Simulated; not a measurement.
# Cs2HfI6: a trial structure relaxed, part 2 of 3

Aim: relax Cs2HfI6 from this start, structure reported for this formula (Fm-3m, No. 225), and see where it ends.

DFT PBE, scalar-relativistic, plane waves, PAW. Earlier steps stand in the parts before.

**3. Relaxing cell and atoms**

Contents of input.yaml:

```yaml
crystal:
  lattice:
    - [0.0, 5.8045, 5.8045]
    - [5.8045, 0.0, 5.8045]
    - [5.8045, 5.8045, 0.0]
  atoms:
    - { symbol: Cs, position: [0.25, 0.25, 0.25] }
    - { symbol: Cs, position: [0.75, 0.75, 0.75] }
    - { symbol: Hf, position: [0.0, 0.0, 0.0] }
    - { symbol: I, position: [0.7563, 0.2437, 0.2437] }
    - { symbol: I, position: [0.2437, 0.7563, 0.2437] }
    - { symbol: I, position: [0.2437, 0.7563, 0.7563] }
    - { symbol: I, position: [0.7563, 0.2437, 0.7563] }
    - { symbol: I, position: [0.2437, 0.2437, 0.7563] }
    - { symbol: I, position: [0.7563, 0.7563, 0.2437] }
basis:
  ecutwfc: 420
kpoints:
  mp_grid: { grid: [4, 4, 4] }
hamiltonian:
  xc: pbe
scf:
  occupations: { method: gaussian, width: 0.02 }
output:
  forces: true
  stress: true
  eigenvalues: true
relax:
  adjacent_minimum: "off"
  f_tol: 0.01
  max_steps: 80
  cell: { stress_tol: 0.05 }
```

Launch:

```
> dft run input.yaml --threads 1 --pin off --max-ram 2560MiB --backend cpu --events-out ev --progress --plain --runs-dir out
```

Log:

```text
Warning: RAYON_NUM_THREADS=1 ignored (pool sized by the plan → 1); use --threads N
Engine: dft, aarch64-unknown-linux-gnu
Pseudopotentials: kind: paw
Pseudopotential: Cs, paw, valence charge 9, recommended cutoff 420 eV (normal), Cs.paw
Pseudopotential: Hf, paw, valence charge 26, recommended cutoff 420 eV (normal), Hf.paw
Pseudopotential: I, paw, valence charge 17, recommended cutoff 420 eV (normal), I.paw
Functional definition: PBE
  parameter kappa = 0.804
  parameter beta = 0.06672455060314922
  exchange = pbe_x(kappa = kappa, mu = beta*pi^2/3)
  correlation = pbe_c(beta = beta)
Crystal: 9 atoms, lattice volume = 391.133 Å³
Basis set: ecut = 420 eV, 7727 PW (Γ), exchange–correlation on 120×120×120 points (8 copies of the dense FFT grid, shifted against one another)
Bands: 88, of which v1, the nominal top of the filled ones, is band 73 counted from 1 (72 counted from 0)
Symmetry: 48 space group operations
Space group: Fm-3m (ITA 225), of the structure as read, at distance tolerance 7.3e-5 Å
k-points: 8 of 64
Non-local potential: Cs, projectors of the file, l = 0: 3, l = 1: 2, l = 2: 2, l = 3: 2
Non-local potential: Hf, projectors of the file, l = 0: 3, l = 1: 2, l = 2: 2, l = 3: 3
Non-local potential: I, projectors of the file, l = 0: 2, l = 1: 2, l = 2: 2, l = 3: 2
PAW form: soft (Blöchl's): semilocal exchange-correlation on the pseudo side does not see the compensation charge
PAW one-centre angular grid: Cs, 194 points (default); XC on 64 Gauss nodes
PAW one-centre angular grid: Hf, 590 points (default); XC on 64 Gauss nodes
PAW one-centre angular grid: I, 590 points (default); XC on 64 Gauss nodes
Initial density: superposition of atomic densities (neutral atoms: chi_scale 0, normalization atom), corrected by the library's trained network
Initial wavefunctions: pseudopotential atomic-orbital guess
Functional: x = pbe(κ = 0.804, μ = 0.2195149727645171), c = pbe(β = 0.06672455060314922)
SCF iter   1: F=—  HF=-72151.652009 eV  |F-HF|=—  |Δ(HF+E_count)|=         —  Δρ=6.10e-4  dr2=1.85e-3  ethr=1.77e-3  ⟨swp⟩=7.6  Hψ=2989  notcnv=0  defer=16
preconditioner: auto → Resta (q_TF=auto, 2.315 Å⁻¹)  ε∞=3.1  [insulator: Δε(μ)=2.097 eV  Ē_g=11.139 eV  σ=0.020 eV  W_gap=1.00  n_scr=64 (ndim 8)  ℏωp=16.2 eV  f_vac=0.089  D(μ)=0.00/eV (n_scr^D=0)  ε∞_Penn≈3.1]
SCF iter   2: F=—  HF=-72151.653096 eV  |F-HF|=—  |Δ(HF+E_count)|=   1.09e-3  Δρ=3.70e-4  dr2=1.14e-3  ethr=1.26e-6  ⟨swp⟩=3.0  Hψ=1803  notcnv=0  defer=74
SCF iter   3: F=—  HF=-72151.653543 eV  |F-HF|=—  |Δ(HF+E_count)|=   4.47e-4  Δρ=1.77e-4  dr2=4.82e-4  ethr=7.84e-7  ⟨swp⟩=2.9  Hψ=901  notcnv=0  defer=74
SCF iter   4: F=—  HF=-72151.653563 eV  |F-HF|=—  |Δ(HF+E_count)|=   1.93e-5  Δρ=6.80e-5  dr2=5.50e-5  ethr=3.30e-7  ⟨swp⟩=2.0  Hψ=870  notcnv=0  defer=74
SCF iter   5: F=—  HF=-72151.653530 eV  |F-HF|=—  |Δ(HF+E_count)|=   3.29e-5  Δρ=4.54e-5  dr2=3.00e-5  ethr=3.77e-8  ⟨swp⟩=2.0  Hψ=1221  notcnv=0  defer=74
SCF iter   6: F=—  HF=-72151.653526 eV  |F-HF|=—  |Δ(HF+E_count)|=   4.25e-6  Δρ=1.42e-5  dr2=1.72e-6  ethr=2.06e-8  ⟨swp⟩=2.0  Hψ=1167  notcnv=0  defer=74
SCF iter   7: F=-72151.653526 eV  HF=-72151.653526 eV  |F-HF|=1.08e-8  |Δ(HF+E_count)|=   3.27e-7  Δρ=2.82e-6  dr2=3.60e-8  ethr=6.85e-11  ⟨swp⟩=14.0  Hψ=4479  notcnv=0
SCF 1 converged in 7 iterations: F = -72151.653526 eV  dr2 = 3.60e-8
relax step   1: F+E_penalty+E_count = -72151.65352586 eV  Δ(F+E_penalty+E_count) = +0.000e0 eV  max|allowed force component| = 2.067e-1 eV/Å  Δτ_max = 0.0000 Å  P = +1.375 GPa  Ω = 391.133 Å³  (7 SCF iters, dr2 threshold 1.00e-7 eV, accepted)
Crystal: 9 atoms, lattice volume = 409.345 Å³
Basis set: ecut = 420 eV, 7943 PW (Γ), exchange–correlation on 120×120×120 points (8 copies of the dense FFT grid, shifted against one another)
Initial density: handed on by an earlier stage of this run
Initial wavefunctions: those handed on with the density
iter 1 solved again at ethr=1.68e-4 eV; its pass at ethr=3.10e-3 eV (dr2=2.45e-1 eV) is discarded
SCF iter   1: F=—  HF=-72151.793583 eV  |F-HF|=—  |Δ(HF+E_count)|=         —  Δρ=3.50e-3  dr2=2.53e-1  ethr=1.68e-4  ⟨swp⟩=2.9  Hψ=3183  notcnv=0
preconditioner: auto → Resta (q_TF=auto, 2.298 Å⁻¹)  ε∞=3.0  [insulator: Δε(μ)=2.386 eV  Ē_g=11.054 eV  σ=0.020 eV  W_gap=1.00  n_scr=64 (ndim 8)  ℏωp=15.8 eV  f_vac=0.107  D(μ)=0.00/eV (n_scr^D=0)  ε∞_Penn≈3.0]
SCF iter   2: F=—  HF=-72151.749722 eV  |F-HF|=—  |Δ(HF+E_count)|=   4.39e-2  Δρ=1.11e-3  dr2=1.69e-2  ethr=1.68e-4  ⟨swp⟩=4.1  Hψ=1287  notcnv=0
SCF iter   3: F=—  HF=-72151.746026 eV  |F-HF|=—  |Δ(HF+E_count)|=   3.70e-3  Δρ=4.51e-4  dr2=1.63e-3  ethr=1.16e-5  ⟨swp⟩=3.0  Hψ=1263  notcnv=0
SCF iter   4: F=—  HF=-72151.745729 eV  |F-HF|=—  |Δ(HF+E_count)|=   2.97e-4  Δρ=2.69e-4  dr2=6.57e-4  ethr=1.12e-6  ⟨swp⟩=2.0  Hψ=1124  notcnv=0
SCF iter   5: F=—  HF=-72151.745567 eV  |F-HF|=—  |Δ(HF+E_count)|=   1.62e-4  Δρ=6.13e-5  dr2=1.98e-5  ethr=4.50e-7  ⟨swp⟩=2.0  Hψ=1000  notcnv=0
SCF iter   6: F=—  HF=-72151.745579 eV  |F-HF|=—  |Δ(HF+E_count)|=   1.22e-5  Δρ=2.00e-5  dr2=2.93e-6  ethr=1.35e-8  ⟨swp⟩=2.0  Hψ=1278  notcnv=0
SCF iter   7: F=-72151.745582 eV  HF=-72151.745582 eV  |F-HF|=2.00e-7  |Δ(HF+E_count)|=   3.10e-6  Δρ=5.21e-6  dr2=1.45e-7  ethr=6.16e-10  ⟨swp⟩=12.5  Hψ=4186  notcnv=0
SCF 2 converged in 7 iterations: F = -72151.745582 eV  dr2 = 1.45e-7
relax step   2: F+E_penalty+E_count = -72151.74558217 eV  Δ(F+E_penalty+E_count) = -9.206e-2 eV  max|allowed force component| = 1.928e-2 eV/Å  Δτ_max = 0.0118 Å  P = +0.424 GPa  Ω = 409.345 Å³  energy of the carried Pulay correction = -1.503e-3 eV  (7 SCF iters, dr2 threshold 9.00e-7 eV, accepted)
Crystal: 9 atoms, lattice volume = 429.809 Å³
Basis set: ecut = 420 eV, 8393 PW (Γ), exchange–correlation on 120×120×120 points (8 copies of the dense FFT grid, shifted against one another)
iter 1 solved again at ethr=1.84e-4 eV; its pass at ethr=3.10e-3 eV (dr2=2.69e-1 eV) is discarded
SCF iter   1: F=—  HF=-72151.830234 eV  |F-HF|=—  |Δ(HF+E_count)|=         —  Δρ=3.91e-3  dr2=2.86e-1  ethr=1.84e-4  ⟨swp⟩=2.8  Hψ=3325  notcnv=0
preconditioner: auto → Resta (q_TF=auto, 2.279 Å⁻¹)  ε∞=3.0  [insulator: Δε(μ)=2.423 eV  Ē_g=11.012 eV  σ=0.020 eV  W_gap=1.00  n_scr=64 (ndim 8)  ℏωp=15.4 eV  f_vac=0.142  D(μ)=0.00/eV (n_scr^D=0)  ε∞_Penn≈3.0]
SCF iter   2: F=—  HF=-72151.779010 eV  |F-HF|=—  |Δ(HF+E_count)|=   5.12e-2  Δρ=1.63e-3  dr2=2.51e-2  ethr=1.84e-4  ⟨swp⟩=4.1  Hψ=1318  notcnv=0
SCF iter   3: F=—  HF=-72151.774765 eV  |F-HF|=—  |Δ(HF+E_count)|=   4.24e-3  Δρ=8.52e-4  dr2=3.68e-3  ethr=1.72e-5  ⟨swp⟩=3.2  Hψ=1259  notcnv=0
SCF iter   4: F=—  HF=-72151.774019 eV  |F-HF|=—  |Δ(HF+E_count)|=   7.47e-4  Δρ=3.44e-4  dr2=9.67e-4  ethr=2.52e-6  ⟨swp⟩=2.0  Hψ=1252  notcnv=0
SCF iter   5: F=—  HF=-72151.773707 eV  |F-HF|=—  |Δ(HF+E_count)|=   3.11e-4  Δρ=1.16e-4  dr2=8.68e-5  ethr=6.62e-7  ⟨swp⟩=2.2  Hψ=1123  notcnv=0
SCF iter   6: F=—  HF=-72151.773660 eV  |F-HF|=—  |Δ(HF+E_count)|=   4.72e-5  Δρ=3.82e-5  dr2=9.19e-6  ethr=5.94e-8  ⟨swp⟩=2.0  Hψ=1005  notcnv=0
SCF iter   7: F=—  HF=-72151.773667 eV  |F-HF|=—  |Δ(HF+E_count)|=   6.78e-6  Δρ=8.50e-6  dr2=4.90e-7  ethr=6.29e-9  ⟨swp⟩=2.0  Hψ=1288  notcnv=0
SCF iter   8: F=-72151.773668 eV  HF=-72151.773668 eV  |F-HF|=2.33e-7  |Δ(HF+E_count)|=   1.26e-6  Δρ=3.27e-6  dr2=7.28e-8  ethr=3.08e-10  ⟨swp⟩=11.4  Hψ=3631  notcnv=0
SCF 3 converged in 8 iterations: F = -72151.773668 eV  dr2 = 7.28e-8
relax step   3: F+E_penalty+E_count = -72151.77366843 eV  Δ(F+E_penalty+E_count) = -2.809e-2 eV  max|allowed force component| = 5.503e-2 eV/Å  Δτ_max = 0.0471 Å  P = +0.148 GPa  Ω = 429.809 Å³  energy of the carried Pulay correction = -3.112e-3 eV  (8 SCF iters, dr2 threshold 4.50e-7 eV, accepted)
[... 10 lines left out ...]
relax step   4: F+E_penalty+E_count = -72151.77487889 eV  Δ(F+E_penalty+E_count) = -1.210e-3 eV  max|allowed force component| = 4.998e-3 eV/Å  Δτ_max = 0.0019 Å  P = -0.005 GPa  Ω = 432.284 Å³  energy of the carried Pulay correction = -3.301e-3 eV  (6 SCF iters, dr2 threshold 1.89e-7 eV, accepted)
Initial wavefunctions: pseudopotential atomic-orbital guess (no wavefunctions were taken with the density)
iter 1 solved again at ethr=9.84e-7 eV; its pass at ethr=3.10e-3 eV (dr2=1.44e-3 eV) is discarded
SCF iter   1: F=—  HF=-72151.639763 eV  |F-HF|=—  |Δ(HF+E_count)|=         —  Δρ=9.70e-4  dr2=1.42e-4  ethr=9.84e-7  ⟨swp⟩=5.2  Hψ=4856  notcnv=0
preconditioner: auto → Resta (q_TF=auto, 2.277 Å⁻¹)  ε∞=2.9  [insulator: Δε(μ)=2.219 eV  Ē_g=11.011 eV  σ=0.020 eV  W_gap=1.00  n_scr=64 (ndim 8)  ℏωp=15.4 eV  f_vac=0.142  D(μ)=0.00/eV (n_scr^D=0)  ε∞_Penn≈2.9]
SCF iter   2: F=—  HF=-72151.735244 eV  |F-HF|=—  |Δ(HF+E_count)|=   9.55e-2  Δρ=4.88e-4  dr2=2.55e-5  ethr=9.75e-8  ⟨swp⟩=2.9  Hψ=1238  notcnv=0
SCF iter   3: F=—  HF=-72151.773459 eV  |F-HF|=—  |Δ(HF+E_count)|=   3.82e-2  Δρ=1.46e-4  dr2=6.51e-6  ethr=1.75e-8  ⟨swp⟩=3.0  Hψ=1195  notcnv=0
SCF iter   4: F=—  HF=-72151.777510 eV  |F-HF|=—  |Δ(HF+E_count)|=   4.05e-3  Δρ=3.42e-5  dr2=1.17e-6  ethr=4.46e-9  ⟨swp⟩=2.0  Hψ=1051  notcnv=0
SCF iter   5: F=—  HF=-72151.777716 eV  |F-HF|=—  |Δ(HF+E_count)|=   2.06e-4  Δρ=7.38e-6  dr2=3.33e-7  ethr=8.01e-10  ⟨swp⟩=2.0  Hψ=1288  notcnv=0
SCF iter   6: F=—  HF=-72151.777721 eV  |F-HF|=—  |Δ(HF+E_count)|=   4.94e-6  Δρ=2.43e-6  dr2=6.86e-8  ethr=2.28e-10  ⟨swp⟩=2.0  Hψ=1281  notcnv=0
SCF iter   7: F=—  HF=-72151.777721 eV  |F-HF|=—  |Δ(HF+E_count)|=   2.78e-7  Δρ=9.38e-7  dr2=1.02e-8  ethr=4.70e-11  ⟨swp⟩=2.0  Hψ=997  notcnv=0
SCF iter   8: F=—  HF=-72151.777721 eV  |F-HF|=—  |Δ(HF+E_count)|=   2.59e-8  Δρ=3.02e-7  dr2=7.73e-10  ethr=6.98e-12  ⟨swp⟩=2.0  Hψ=987  notcnv=0
SCF iter   9: F=-72151.777721 eV  HF=-72151.777721 eV  |F-HF|=1.60e-10  |Δ(HF+E_count)|=   1.02e-9  Δρ=1.04e-7  dr2=8.23e-11  ethr=1.00e-12  ⟨swp⟩=5.9  Hψ=3433  notcnv=0
SCF 5 converged in 9 iterations: F = -72151.777721 eV  dr2 = 8.23e-11
relax step   5: F+E_penalty+E_count = -72151.77772129 eV  Δ(F+E_penalty+E_count) = -2.842e-3 eV  max|allowed force component| = 5.231e-3 eV/Å  Δτ_max = 0.0000 Å  P = -0.008 GPa  Ω = 432.284 Å³  stress off target by 8.09e-3 GPa  SCF on the basis re-selected at this cell (its energy is not comparable with the rows above)  (9 SCF iters)
basis re-selected at this cell: Δ(F+E_penalty+E_count) = -2.842e-3 eV, ΔP = -0.003 GPa vs the last step (what re-selecting the basis moved, of the pressure what is left beyond the Pulay correction that the steps carried, after the strain that the cell walked since its last selection, with what the two solves' SCF thresholds leave and, on support functions, any second-order correction that the steps lacked; it is no measure of the basis error at this ecutwfc). This SCF's stress stands 8.09e-3 GPa from its target on what of the cell is left free (relax.cell.stress_tol is 5.00e-2 GPa) and its largest allowed force component is 5.23e-3 eV/Å (relax.f_tol is 1.00e-2 eV/Å): within both
SCF converged after 9 iterations
Free energy (F): -72151.777721 eV
Harris-Foulkes:  -72151.777721 eV  (|F-HF|=1.60e-10)
Internal energy: -72151.777721 eV  (E = F + TS)
E sigma→0 (E₀):  -72151.777721 eV
Fermi energy:    5.127957 eV
--- Per-component energies (eV) ---
  E_band       = -2866.918675
  E_kinetic    = 1832.373508
  E_local      = -24690.689676  (includes V_loc(G=0)·N_el)
  E_nonlocal   = -1727.374167
  E_hartree    = 12061.184428
  E_xc         = -1414.141701
  E_vxc        = -1286.598668  (∫ρ·V_xc dr)
  E_paw        = -45958.629609  (= ΣΔE_a)
  E_vpaw       = -1116.998223  (= ΣTr[D̂ρ^β])
  E_aug_tail   = -0.000029  (compensation charges beyond the density's cutoff)
  E_ewald      = -12254.500475
  E_smearing   = -0.000000  (= −TS)
  E_closure    = 0.000000  (closes the sum)
  Σ components = -72151.777721   (vs F -72151.777721, Δ=0.00e0)
--- Forces (eV/Å), atoms counted from 1 ---
  atom   1  Cs    -0.00000000    -0.00000000     0.00000000
  atom   2  Cs     0.00000000     0.00000000    -0.00000000
  atom   3  Hf     0.00000000     0.00000000     0.00000000
  atom   4  I     -0.00523092    -0.00000000     0.00000000
  atom   5  I      0.00000000    -0.00523092     0.00000000
  atom   6  I      0.00523092     0.00000000    -0.00000000
  atom   7  I     -0.00000000     0.00523092    -0.00000000
  atom   8  I     -0.00000000     0.00000000    -0.00523092
  atom   9  I     -0.00000000    -0.00000000     0.00523092
  max |Σ_I F_I| component: 3.18e-18 eV/Å
--- Stress (GPa, compression-positive) ---
       -0.008091      -0.000000      -0.000000
       -0.000000      -0.008091      -0.000000
       -0.000000       0.000000      -0.008091
  P = ⅓ Tr σ = -0.0081 GPa (-0.081 kbar)
--- Band table (eV; the first three rows and the last of 8) ---
  k-point 0: bands = ["-58.4588", "-39.5659", "-39.5659", "-39.5659", "-39.5654", "-39.5653", "-39.5653", "-39.5399", "-39.5399", "-39.5399", "-39.5394", "-39.5394", "-39.5394", "-39.5392", "-39.5392", "-39.5392", "-39.5387", "-39.5387", "-39.5387", "-39.4832", "-39.4831", "-39.4831", "-39.4831", "-39.4830", "-39.4830", "-39.4825", "-39.4825", "-39.4824", "-39.4824", "-39.4824", "-39.4820", "-27.0366", "-27.0366", "-27.0366", "-16.5575", "-16.5554", "-8.4358", "-8.4180", "-8.4180", "-8.4180", "-8.4176", "-8.4176", "-8.4176", "-7.6503", "-7.1022", "-7.1022", "-7.1022", "-7.0368", "-7.0368", "-3.4071", "-3.4071", "-3.4071", "-3.3722", "-3.3722", "-3.3722", "0.2879", "1.8465", "1.8465", "1.8465", "1.8638", "1.8638", "1.8638", "2.1877", "2.1877", "3.2704", "3.2704", "3.2704", "3.7804", "3.7804", "3.7804", "4.0182", "4.0182", "4.0182", "6.2814", "6.2814", "6.2814", "8.0137", "8.2912", "8.6545", "8.6545", "8.7050", "8.9759", "8.9759", "9.2698", "9.2698", "9.2698", "9.8774", "9.8774"]
  k-point 1: bands = ["-58.4588", "-39.5659", "-39.5659", "-39.5659", "-39.5654", "-39.5653", "-39.5653", "-39.5399", "-39.5398", "-39.5398", "-39.5394", "-39.5394", "-39.5394", "-39.5392", "-39.5392", "-39.5392", "-39.5387", "-39.5387", "-39.5387", "-39.4832", "-39.4831", "-39.4831", "-39.4831", "-39.4830", "-39.4830", "-39.4825", "-39.4825", "-39.4824", "-39.4824", "-39.4823", "-39.4820", "-27.0366", "-27.0366", "-27.0366", "-16.5572", "-16.5557", "-8.4358", "-8.4183", "-8.4179", "-8.4179", "-8.4176", "-8.4176", "-8.4176", "-7.6167", "-7.1545", "-7.0958", "-7.0958", "-7.0463", "-7.0463", "-3.3956", "-3.3956", "-3.3779", "-3.3705", "-3.3705", "-3.3564", "0.4380", "1.7291", "1.8596", "1.8596", "1.8651", "1.9526", "1.9526", "2.2327", "2.2327", "3.0906", "3.0906", "3.3092", "3.3504", "3.7335", "3.7335", "3.8361", "3.8361", "3.9100", "6.3380", "6.4009", "6.4009", "8.4703", "8.6781", "8.6781", "8.8121", "9.0333", "9.0689", "9.0689", "9.5391", "9.7590", "9.7590", "10.0774", "10.1218"]
  k-point 2: bands = ["-58.4588", "-39.5659", "-39.5658", "-39.5658", "-39.5654", "-39.5653", "-39.5653", "-39.5398", "-39.5398", "-39.5398", "-39.5395", "-39.5394", "-39.5394", "-39.5392", "-39.5392", "-39.5391", "-39.5388", "-39.5388", "-39.5388", "-39.4832", "-39.4831", "-39.4830", "-39.4830", "-39.4830", "-39.4830", "-39.4825", "-39.4825", "-39.4824", "-39.4824", "-39.4823", "-39.4821", "-27.0366", "-27.0366", "-27.0366", "-16.5564", "-16.5564", "-8.4358", "-8.4186", "-8.4177", "-8.4177", "-8.4176", "-8.4176", "-8.4176", "-7.5741", "-7.2155", "-7.0854", "-7.0854", "-7.0599", "-7.0599", "-3.3784", "-3.3784", "-3.3744", "-3.3744", "-3.3451", "-3.3443", "0.6148", "1.6217", "1.8722", "1.8722", "1.9061", "2.0969", "2.0969", "2.2514", "2.2514", "2.8213", "2.8999", "2.8999", "3.4820", "3.6363", "3.6363", "3.7116", "3.7116", "3.7507", "6.3720", "6.4956", "6.4956", "8.5782", "8.5782", "9.0348", "9.1572", "9.6667", "9.7035", "9.7035", "9.7400", "9.7400", "9.8714", "10.6644", "10.6644"]
  k-point 7: bands = ["-58.4588", "-39.5659", "-39.5659", "-39.5659", "-39.5654", "-39.5653", "-39.5653", "-39.5398", "-39.5398", "-39.5397", "-39.5394", "-39.5394", "-39.5394", "-39.5392", "-39.5392", "-39.5392", "-39.5389", "-39.5388", "-39.5388", "-39.4832", "-39.4831", "-39.4831", "-39.4831", "-39.4830", "-39.4830", "-39.4825", "-39.4825", "-39.4824", "-39.4824", "-39.4823", "-39.4821", "-27.0366", "-27.0366", "-27.0366", "-16.5564", "-16.5564", "-8.4358", "-8.4181", "-8.4180", "-8.4180", "-8.4176", "-8.4176", "-8.4176", "-7.5505", "-7.2040", "-7.1143", "-7.1143", "-7.0655", "-7.0481", "-3.3642", "-3.3642", "-3.3579", "-3.3562", "-3.3526", "-3.3525", "0.7546", "1.5700", "1.8706", "1.8706", "2.0035", "2.1121", "2.1121", "2.2019", "2.2142", "2.9718", "2.9718", "3.1179", "3.2620", "3.2620", "3.2988", "3.4549", "3.7177", "3.7177", "6.4820", "6.4820", "6.7295", "8.0821", "8.6301", "9.6286", "9.9722", "9.9722", "10.0067", "10.0925", "10.1927", "10.1927", "10.3070", "10.4891", "10.8716"]
--- Relaxed structure (4 steps of the walk, 4 accepted, 1 SCFs on fresh bases) ---
  F+E_penalty+E_count = -72151.77772129 eV   max|allowed force component| = 5.231e-3 eV/Å   (the final SCF, on the basis selected at the relaxed cell)
  cell:  # Å, volume = 432.2838 Å³
    - [-5.095372032895584e-35, 6.001313425762083, 6.001313425762083]
    - [6.001313425762083, 3.0572232197373556e-34, 6.001313425762083]
    - [6.001313425762083, 6.001313425762083, -2.547686016447762e-35]
  atoms:
    - { symbol: Cs, position: [0.25, 0.25, 0.25] }
    - { symbol: Cs, position: [0.75, 0.75, 0.75] }
    - { symbol: Hf, position: [-7.471459539912182e-20, 1.660324342202706e-19, -1.7018324507577693e-19] }
    - { symbol: I, position: [0.7612056837485708, 0.23879431625142922, 0.23879431625142922] }
    - { symbol: I, position: [0.23879431625142922, 0.7612056837485708, 0.23879431625142922] }
    - { symbol: I, position: [0.23879431625142922, 0.7612056837485708, 0.7612056837485708] }
    - { symbol: I, position: [0.7612056837485708, 0.23879431625142922, 0.7612056837485708] }
    - { symbol: I, position: [0.23879431625142925, 0.23879431625142925, 0.7612056837485708] }
    - { symbol: I, position: [0.7612056837485708, 0.7612056837485708, 0.23879431625142922] }
```

Wall time 2.1 min (1 thread of Arm Neoverse V1, shared host); peak memory 0.81 GiB.

The steps of the relaxation:

```
step  energy from step 1 (eV/cell)  largest force component (eV/Å)  pressure (GPa)  volume (Å³)
   1                        0.0000                          0.2067            1.37       391.13
   2                       -0.0921                          0.0193            0.42       409.34
   3                       -0.1201                          0.0550            0.15       429.81
   4                       -0.1214                          0.0050            0.00       432.28
   5                       -0.1242                          0.0052           -0.01       432.28
```

Step 1 is the start. Step 5 repeats the geometry before it on a plane-wave basis chosen anew for that cell, so its energy need not be comparable with the rows above.

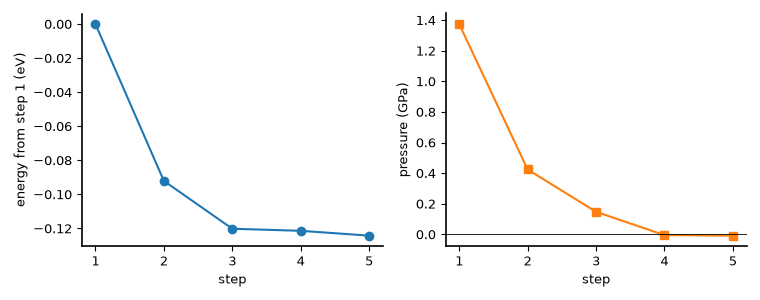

Energy and pressure along the relaxation.

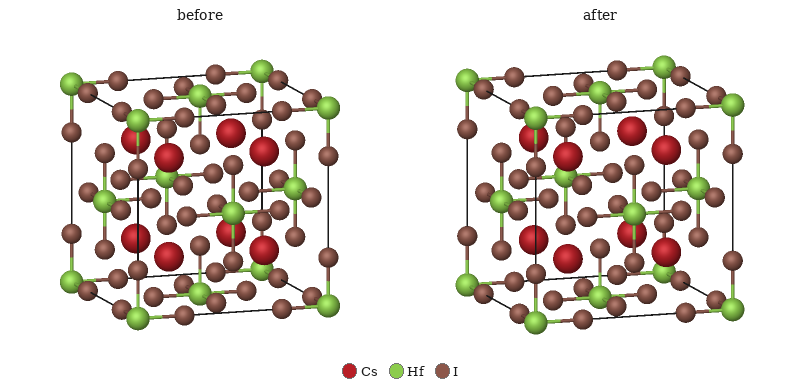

Before and after, at one scale.

Lengths and angles in the start's conventional setting:

|  | before | after | change |
| --- | --- | --- | --- |
| a (Å) | 11.609 | 12.003 | +3.4 % |
| b (Å) | 11.609 | 12.003 | +3.4 % |
| c (Å) | 11.609 | 12.003 | +3.4 % |
| volume (Å³/atom) | 43.46 | 48.03 | +10.5 % |
| shortest distance (Å) | 2.829 | 2.866 | +1.3 % |
| space group (0.01 Å) | Fm-3m | Fm-3m | same |

Forces and stress were held to the start's 48 operations: a distortion of lower symmetry was not tested.

(Continued in part 3 of 3.)
